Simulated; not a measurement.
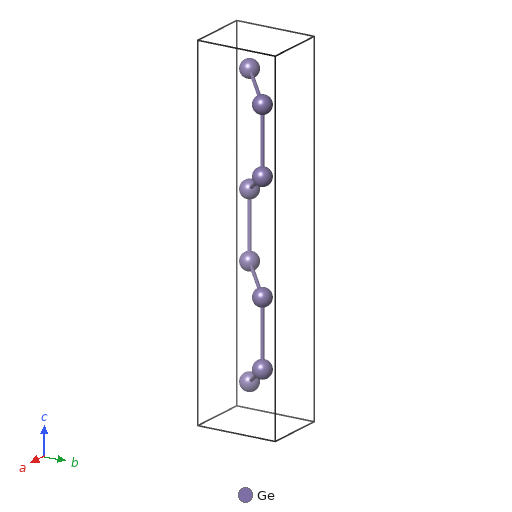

System: Ge, space group P6_3/mmc (No. 194). The picture shows the cell.

Starting cell:
```
CELL_PARAMETERS angstrom
-3.99565 0.00000 0.00000
-1.99782 -3.46033 0.00000
0.00000 0.00000 13.20542
ATOMIC_POSITIONS crystal
Ge 0.66667 0.66667 0.65649
Ge 0.66667 0.66667 0.15649
Ge 0.33333 0.33333 0.90649
Ge 0.33333 0.33333 0.40649
Ge 0.66667 0.66667 0.84351
Ge 0.66667 0.66667 0.34351
Ge 0.33333 0.33333 0.09351
Ge 0.33333 0.33333 0.59351
```

How it was computed, with an electronic-structure code: rigid slide of a crystal across a plane by tilting cell vector c, one fault a cell, unrelaxed, by plane-wave density functional theory with PAW datasets, free energies less that of the undisturbed cell; scalar-relativistic. Level: r2SCAN, no spin polarisation.

wave cutoff 500 eV; k mesh 10×10×3; occupations Gaussian; smearing width 0.03 eV; k shift (0, 0, 0) (mesh steps); start relaxed; height of the cut 0 (fraction of cell vector c); slip vector (1, 1) (multiples of cell vectors a and b).

The points at slip 0.6667 and 0.8333 follow from computed ones by symmetry.

What does the calculation give for the fault energy, shear traction and gap on the k mesh against slip? The slip takes the values 0.0000, 0.0833, 0.1667, 0.2500, 0.3333, 0.4167, 0.5000, 0.6667, 0.8333.

The highest fault energy among the points, a lower bound to the barrier to rigid slip along this vector, is 1770 mJ/m² at slip 0.333; a local minimum of 1540 mJ/m² at slip 0.5 lies on this line, which needn't make it a metastable fault. The shear traction goes from 0.00 GPa at slip 0.0000 to −12.39 GPa at 0.8333, not monotonically, with a high of 12.39 GPa at 0.1667. The gap on the k mesh is closed at 7 of the 9 points and is largest, 0.186 eV, at 0.0833. The spacing at cut is 2.47 Å.

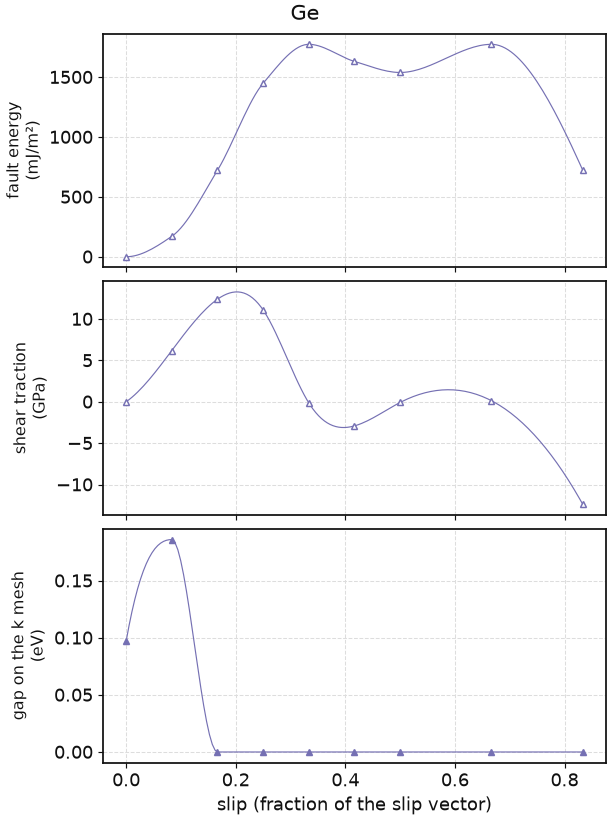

Note: narrow smearing for a metal; odd k mesh can miss points on the zone edge.

Cost: 7 of the runs behind this (r2SCAN single point; inputs of 8 atoms) needed 9.4 to 39 s of wall time each (median 36 s), on 2 threads of Intel Xeon 6975P-C (Granite Rapids). Launch command: `dft run input.yaml --threads 2 --pin off --max-ram 5120MiB --backend cpu --events-out ev --progress --plain --runs-dir out`. The hosts were shared, and the program was a development build.
